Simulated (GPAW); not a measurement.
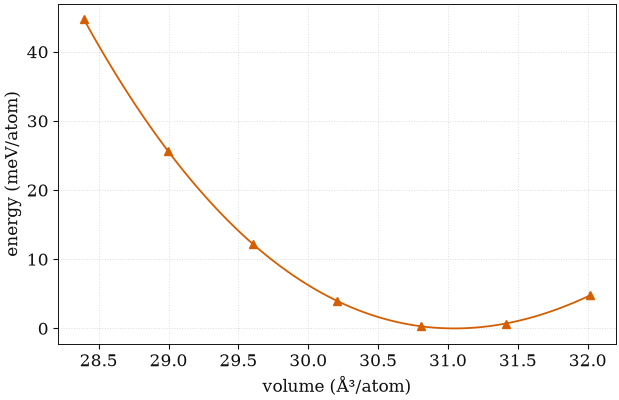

The picture above shows the energy against volume for Sb, space group R-3m (No. 166).

Starting cell:
```yaml
crystal:
  lattice:
    - [2.15420, 1.24373, 3.75800]
    - [-2.15420, 1.24373, 3.75800]
    - [0.00000, -2.48746, 3.75800]
  atoms:
    - { symbol: Sb, position: [0.76651, 0.76651, 0.76651] }
    - { symbol: Sb, position: [0.23349, 0.23349, 0.23349] }
```

Computed with GPAW 26.7.0: PAW DFT in plane waves, on a grid or in atomic orbitals, no spin polarisation; energies at scaled volumes of the given cell, shape and fractions fixed, counted from the fit's minimum, third-order Birch-Murnaghan fit. Level: r2SCAN.

```csv
setting,value
k mesh,6×6×6
occupations,Fermi–Dirac
smearing width,0.05 eV
potentials,GPAW PAW data sets (gpaw data 1.2.1)
wave cutoff,600 eV
program settings,basis pw
```

This calculation gives: equilibrium volume 31.05 Å³/atom and bulk modulus 53.4 GPa.

Now the level changes from r2SCAN to LDA. Predict the effect.

The equilibrium volume falls from 31.05 to 29.46 Å³/atom (−5.1 %) and the bulk modulus rises from 53.4 to 59.8 GPa (+12 %).

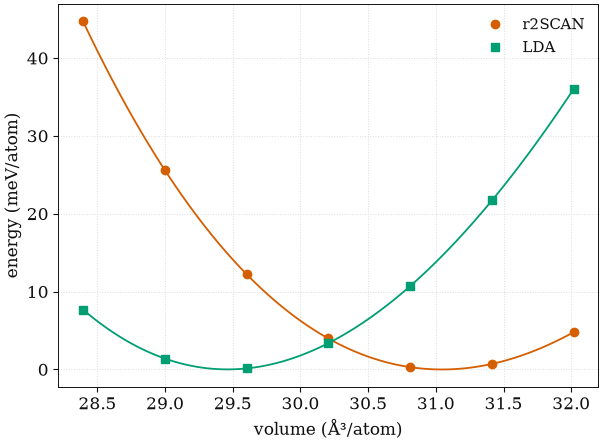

The two results together.

For r2SCAN, limits of the calculation: the atomic fractions, and in a volume scan the shape, are frozen while scaling, which makes layered, chain and framework solids too stiff.

For LDA, limits of the calculation: the atomic fractions, and in a volume scan the shape, are frozen while scaling, which makes layered, chain and framework solids too stiff.

V0 and the bulk modulus come from third-order Birch–Murnaghan fits.

Wall-clock times with 2 atoms in the input: LDA equation of state, 2.9 min on one thread of Arm Neoverse V2; r2SCAN equation of state, 3.7 min on 4 MPI ranks of Intel Xeon 6975P-C (Granite Rapids). The times give a sense of scale, and aren't a controlled comparison. The hosts were shared, so the times are rough.
